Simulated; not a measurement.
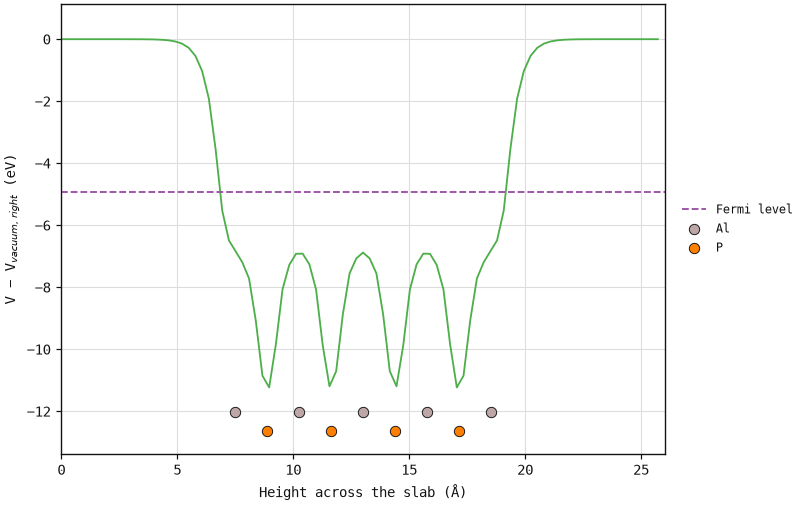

Plane-averaged electrostatic potential energy of an electron across the slab; circles at the bottom mark the heights of the atoms.

System: a (100) slab cut from AlP (F-43m), unrelaxed, of composition Al$_{5}$P$_{4}$ (not the bulk's), ended by Al planes, 9 atoms in the cell.

```xyz
9
Lattice="3.8939 0.0000 0.0000 0.0000 3.8939 0.0000 0.0000 0.0000 26.0136" Properties=species:S:1:pos:R:3 pbc="T T T"
Al    1.9469    1.9469    7.5000
P     1.9469    0.0000    8.8767
Al    0.0000    0.0000   10.2534
P     0.0000    1.9469   11.6301
Al    1.9469    1.9469   13.0068
P     1.9469    0.0000   14.3835
Al    0.0000    0.0000   15.7602
P     0.0000    1.9469   17.1369
Al    1.9469    1.9469   18.5136
```

Method: DFT PBE, scalar-relativistic, plane waves, PAW, no spin polarisation, 7×7×1 k mesh, 420 eV cutoff, Gaussian smearing of 0.05 eV.

Q: What is the work function?

A: The work function is 4.94 eV, the same on both faces. The two vacuum levels agree, so the slab has no net dipole along its normal.

Q: How thick are slab and vacuum?

A: The outermost atoms are 11.0 Å apart, which leaves 15.0 Å of vacuum in a cell 26.0 Å high.

The atoms aren't at rest in this cell (largest force 0.3 eV/Å), so the relaxed material can differ.

The PBE single point behind this (9 atoms in its input) took 47 s on one thread of Intel Xeon at 2.5 GHz (Skylake/Cascade Lake), with a peak memory of 0.53 GiB. The command was `dft run input.yaml --threads 1 --pin off --max-ram 2560MiB --backend cpu --events-out ev --progress --plain --runs-dir out`. The host was shared, so the time is rough. The program was a development build.
